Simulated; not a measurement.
## What a change does: geometry relaxation on Ti

System: Ti (P6/mmm, 3 atoms in the cell).
Method of the first run: Kohn-Sham DFT of a periodic cell, PBE with D3(BJ)-ATM, built-in PAW, no spin polarisation.

The structure derives from a Materials Project entry. Text and figures count atoms from 1; the logs count them from 0 in places.

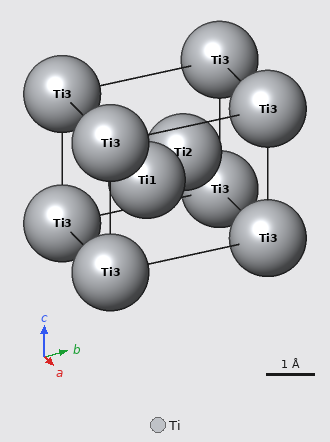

**Figure 1.** The input geometry (spheres-only view of the cell of the calculation, seen slightly off an axis; atoms are numbered from 1 in the order of the input). An atom can appear more than once, as a periodic image.

**Input file, the first run**
```yaml
crystal:
  lattice:
    - [4.5673748306, 0.0, 0.0]
    - [-2.2836874153, 3.9554626319, 0.0]
    - [0.0, 0.0, 2.82624427]
  atoms:
    - { symbol: Ti, position: [0.6666666667, 0.3333333333, 0.5] }
    - { symbol: Ti, position: [0.3333333333, 0.6666666667, 0.5] }
    - { symbol: Ti, position: [0.0, 0.0, 0.0] }
hamiltonian:
  xc: pbe
  pseudopotentials: { kind: paw }
  dispersion: d3bjatm
kpoints:
  mp_grid: { grid: [7, 7, 9] }
scf:
  occupations: { method: fermi_dirac, width: 0.05 }
output:
  forces: true
  stress: true
  eigenvalues: true
relax:
  f_tol: 0.01
  max_steps: 40
  cell: { stress_tol: 0.05 }
```

Command:
```bash
dft run input.yaml --threads 2 --pin off --max-ram 5632MiB --backend cpu --events-out ev --progress --plain --runs-dir out
```

Hardware: 2 threads of Intel Xeon @ 2.90GHz (Ice Lake), 128 GiB of memory available, shared host.

**Output, shortened to warnings, some set-up lines, iterations and results (the first run)**
```
Basis set: ecut = 420 eV, 975 PW (Γ), exchange–correlation on 64×64×40 points (8 copies of the dense FFT grid, shifted against one another)
Symmetry: 24 space group operations
k-points: 40 of 441
Initial density: superposition of atomic densities (neutral atoms: chi_scale 0, normalization atom), corrected by the library's trained network
[...]
SCF iter   1: F=—  HF=-7500.710715 eV  |F-HF|=—  |Δ(HF+E_count)|=         —  Δρ=1.06e-2  dr2=7.50e-2  ethr=1.77e-3  ⟨swp⟩=4.1  Hψ=3086  notcnv=0
SCF iter   2: F=—  HF=-7500.703268 eV  |F-HF|=—  |Δ(HF+E_count)|=   7.45e-3  Δρ=6.57e-3  dr2=3.42e-2  ethr=2.08e-4  ⟨swp⟩=1.9  Hψ=1281  notcnv=0
SCF iter   3: F=—  HF=-7500.699410 eV  |F-HF|=—  |Δ(HF+E_count)|=   3.86e-3  Δρ=7.76e-4  dr2=6.02e-4  ethr=9.50e-5  ⟨swp⟩=2.0  Hψ=1212  notcnv=0
SCF iter   4: F=—  HF=-7500.699392 eV  |F-HF|=—  |Δ(HF+E_count)|=   1.79e-5  Δρ=2.66e-4  dr2=7.51e-5  ethr=1.67e-6  ⟨swp⟩=2.0  Hψ=1092  notcnv=0
SCF iter   5: F=—  HF=-7500.699323 eV  |F-HF|=—  |Δ(HF+E_count)|=   6.89e-5  Δρ=7.56e-5  dr2=4.15e-6  ethr=2.09e-7  ⟨swp⟩=1.6  Hψ=910  notcnv=0
[... 31 lines ...]
SCF iter   4: F=—  HF=-7500.723819 eV  |F-HF|=—  |Δ(HF+E_count)|=  2.52e-10  Δρ=1.04e-6  dr2=1.38e-10  ethr=8.86e-12  ⟨swp⟩=2.0  Hψ=1477  notcnv=0
SCF iter   5: F=-7500.723819 eV  HF=-7500.723819 eV  |F-HF|=1.82e-12  |Δ(HF+E_count)|=  1.76e-10  Δρ=6.07e-8  dr2=1.53e-12  ethr=1.00e-12  ⟨swp⟩=1.0  Hψ=880  notcnv=0
SCF iter   6: F=-7500.723819 eV  HF=-7500.723819 eV  |F-HF|=9.09e-13  |Δ(HF+E_count)|=  9.09e-13  Δρ=1.29e-8  dr2=2.62e-14  ethr=1.00e-12  ⟨swp⟩=3.0  Hψ=3358  notcnv=0
SCF 5 converged in 6 iterations: F = -7500.723819 eV  dr2 = 2.62e-14
relax step   5: F+E_penalty+E_count = -7500.72381864 eV  Δ(F+E_penalty+E_count) = +2.521e-4 eV  max|allowed force component| = 2.837e-16 eV/Å  Δτ_max = 0.0000 Å  P = -0.006 …
basis re-selected at this cell: Δ(F+E_penalty+E_count) = +2.521e-4 eV, ΔP = +0.011 GPa vs the last step (what re-selecting the basis moved, of the pressure what is left beyond the Pulay correction that the steps carried, after the strain that the cell walked since its last selection, with what the …
SCF converged after 6 iterations
Free energy (F): -7500.723819 eV
Harris-Foulkes:  -7500.723819 eV  (|F-HF|=9.09e-13)
Internal energy: -7500.701873 eV  (E = F + TS)
E sigma→0 (E₀):  -7500.712846 eV
Entropy (-TS):   -0.021945 eV (-7.315 meV/atom)
Fermi energy:    14.178742 eV
--- Per-component energies (eV) ---
  E_band       = -439.111048
  E_kinetic    = 821.617735
  E_local      = -2354.418440  (includes V_loc(G=0)·N_el)
  E_nonlocal   = 24.792896
  E_hartree    = 975.359337
  E_xc         = -293.840399
  E_vxc        = -367.774175  (∫ρ·V_xc dr)
  E_paw        = -3143.611002  (= ΣΔE_a)
  E_vpaw       = -514.048098  (= ΣTr[D̂ρ^β])
  E_aug_tail   = 0.000363  (compensation charges beyond the density's cutoff)
  E_ewald      = -3528.872721
  E_disp       = -1.729643  (pairwise vdW)
  E_smearing   = -0.021945  (= −TS)
  E_closure    = 0.000000  (closes the sum)
  Σ components = -7500.723819   (vs F -7500.723819, Δ=0.00e0)
--- Forces (eV/Å), atoms counted from 1 ---
  atom   1  Ti     0.00000000     0.00000000    -0.00000000
  atom   2  Ti     0.00000000    -0.00000000     0.00000000
  atom   3  Ti     0.00000000    -0.00000000     0.00000000
  max |Σ_I F_I| component: 3.70e-17 eV/Å
--- Stress (GPa, compression-positive) ---
       -0.027218      -0.000000      -0.000000
        0.000000      -0.027218       0.000000
        0.000000       0.000000       0.037117
  P = ⅓ Tr σ = -0.0058 GPa (-0.058 kbar)
--- Relaxed structure (4 steps of the walk, 4 accepted, 1 SCFs on fresh bases) ---
  F+E_penalty+E_count = -7500.72381864 eV   max|allowed force component| = 2.837e-16 eV/Å   (the final SCF, on the basis selected at the relaxed cell)
  cell:  # Å, volume = 49.2250 Å³
    - [4.511653115449237, 0.0, 0.0]
    - [-2.2558265577246184, 3.907206211042246, 0.0]
    - [0.0, 0.0, 2.7924369288454662]
  atoms:
    - { symbol: Ti, position: [0.6666666666666666, 0.33333333333333326, 0.5] }
    - { symbol: Ti, position: [0.33333333333333326, 0.6666666666666665, 0.5] }
[...]
```

The second run used a changed input.

**The two runs side by side**

| quantity | the first run | the second run |
| --- | --- | --- |
| outcome | converged | converged |
| free energy per atom (eV) | −2500.2413 | −2499.8825 |
| energy per atom, smearing taken to zero (eV) | −2500.2376 | −2499.8788 |
| gap on the mesh (eV) | 0.00 | 0.00 |
| pressure (GPa) | −0.01 | −0.02 |
| volume per atom (Å³) | 16.41 | 16.86 |
| largest force (eV/Å) | 0.000 | 0.000 |
| SCF iterations | 31 | 27 |
| irreducible k-points | 40 | 40 |
| wall time (shared host) | 6.8 s | 5.9 s |

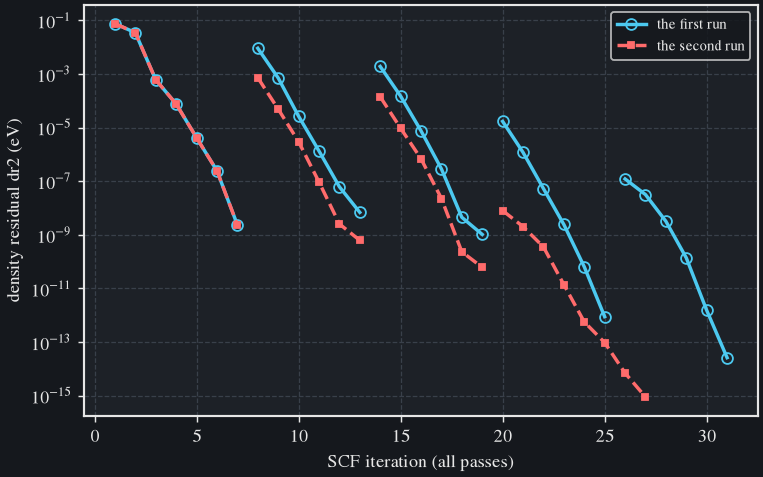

**Figure 2.** Convergence of the two runs: density residual dr2 against the SCF iteration. A break in a curve parts two SCF passes. The first run takes 31 iterations in all, and the second run takes 27.

Which change of the input explains these differences?

The change (lines with − go, lines with + come):
```diff
-  dispersion: d3bjatm
+  dispersion: d4
```

The total energies belong to different models, so their difference says nothing on which is more stable or more accurate. The volume per atom goes from 16.41 to 16.86 Å³. The SCF takes 27 iterations over all geometry steps against 31.

**Output, shortened to warnings, some set-up lines, iterations and results (the second run)**
```
Basis set: ecut = 420 eV, 975 PW (Γ), exchange–correlation on 64×64×40 points (8 copies of the dense FFT grid, shifted against one another)
Symmetry: 24 space group operations
k-points: 40 of 441
Initial density: superposition of atomic densities (neutral atoms: chi_scale 0, normalization atom), corrected by the library's trained network
[...]
SCF iter   1: F=—  HF=-7499.657134 eV  |F-HF|=—  |Δ(HF+E_count)|=         —  Δρ=1.06e-2  dr2=7.50e-2  ethr=1.77e-3  ⟨swp⟩=4.1  Hψ=3086  notcnv=0
SCF iter   2: F=—  HF=-7499.649687 eV  |F-HF|=—  |Δ(HF+E_count)|=   7.45e-3  Δρ=6.57e-3  dr2=3.42e-2  ethr=2.08e-4  ⟨swp⟩=1.9  Hψ=1281  notcnv=0
SCF iter   3: F=—  HF=-7499.645829 eV  |F-HF|=—  |Δ(HF+E_count)|=   3.86e-3  Δρ=7.76e-4  dr2=6.02e-4  ethr=9.50e-5  ⟨swp⟩=2.0  Hψ=1212  notcnv=0
SCF iter   4: F=—  HF=-7499.645811 eV  |F-HF|=—  |Δ(HF+E_count)|=   1.79e-5  Δρ=2.66e-4  dr2=7.51e-5  ethr=1.67e-6  ⟨swp⟩=2.0  Hψ=1092  notcnv=0
SCF iter   5: F=—  HF=-7499.645743 eV  |F-HF|=—  |Δ(HF+E_count)|=   6.89e-5  Δρ=7.56e-5  dr2=4.15e-6  ethr=2.09e-7  ⟨swp⟩=1.6  Hψ=910  notcnv=0
[... 25 lines ...]
SCF iter   6: F=-7499.647469 eV  HF=-7499.647469 eV  |F-HF|=1.82e-12  |Δ(HF+E_count)|=    0.00e0  Δρ=1.21e-8  dr2=9.58e-14  ethr=1.00e-12  ⟨swp⟩=1.0  Hψ=880  notcnv=0
SCF iter   7: F=-7499.647469 eV  HF=-7499.647469 eV  |F-HF|=9.09e-13  |Δ(HF+E_count)|=    0.00e0  Δρ=3.88e-9  dr2=7.00e-15  ethr=1.00e-12  ⟨swp⟩=1.0  Hψ=880  notcnv=0
SCF iter   8: F=-7499.647469 eV  HF=-7499.647469 eV  |F-HF|=0.00e0  |Δ(HF+E_count)|=    0.00e0  Δρ=1.51e-9  dr2=8.99e-16  ethr=1.00e-12  ⟨swp⟩=2.0  Hψ=2619  notcnv=0
SCF 4 converged in 8 iterations: F = -7499.647469 eV  dr2 = 8.99e-16
relax step   4: F+E_penalty+E_count = -7499.64746866 eV  Δ(F+E_penalty+E_count) = +5.682e-5 eV  max|allowed force component| = 1.480e-16 eV/Å  Δτ_max = 0.0000 Å  P = -0.016 …
basis re-selected at this cell: Δ(F+E_penalty+E_count) = +5.682e-5 eV, ΔP = +0.003 GPa vs the last step (what re-selecting the basis moved, of the pressure what is left beyond the Pulay correction that the steps carried, after the strain that the cell walked since its last selection, with what the …
SCF converged after 8 iterations
Free energy (F): -7499.647469 eV
Harris-Foulkes:  -7499.647469 eV  (|F-HF|=0.00e0)
Internal energy: -7499.625539 eV  (E = F + TS)
E sigma→0 (E₀):  -7499.636504 eV
Entropy (-TS):   -0.021929 eV (-7.310 meV/atom)
Fermi energy:    13.735812 eV
--- Per-component energies (eV) ---
  E_band       = -455.851392
  E_kinetic    = 819.363905
  E_local      = -2399.013585  (includes V_loc(G=0)·N_el)
  E_nonlocal   = 24.602421
  E_hartree    = 989.728071
  E_xc         = -293.121779
  E_vxc        = -366.796887  (∫ρ·V_xc dr)
  E_paw        = -3143.251573  (= ΣΔE_a)
  E_vpaw       = -513.463751  (= ΣTr[D̂ρ^β])
  E_aug_tail   = 0.000364  (compensation charges beyond the density's cutoff)
  E_ewald      = -3497.310247
  E_disp       = -0.623116  (pairwise vdW)
  E_smearing   = -0.021929  (= −TS)
  E_closure    = -0.000000  (closes the sum)
  Σ components = -7499.647469   (vs F -7499.647469, Δ=0.00e0)
--- Forces (eV/Å), atoms counted from 1 ---
  atom   1  Ti    -0.00000000    -0.00000000    -0.00000000
  atom   2  Ti     0.00000000     0.00000000     0.00000000
  atom   3  Ti    -0.00000000     0.00000000    -0.00000000
  max |Σ_I F_I| component: 9.25e-17 eV/Å
--- Stress (GPa, compression-positive) ---
       -0.032468       0.000000      -0.000000
        0.000000      -0.032468      -0.000000
       -0.000000      -0.000000       0.016449
  P = ⅓ Tr σ = -0.0162 GPa (-0.162 kbar)
--- Relaxed structure (3 steps of the walk, 3 accepted, 1 SCFs on fresh bases) ---
  F+E_penalty+E_count = -7499.64746866 eV   max|allowed force component| = 1.480e-16 eV/Å   (the final SCF, on the basis selected at the relaxed cell)
  cell:  # Å, volume = 50.5717 Å³
    - [4.553868826009366, 0.0, 0.0]
    - [-2.276934413004683, 3.943766088826129, 0.0]
    - [0.0, 0.0, 2.8158915823478807]
  atoms:
    - { symbol: Ti, position: [0.6666666666666667, 0.33333333333333337, 0.5000000000000001] }
    - { symbol: Ti, position: [0.33333333333333337, 0.6666666666666667, 0.5000000000000001] }
[...]
```
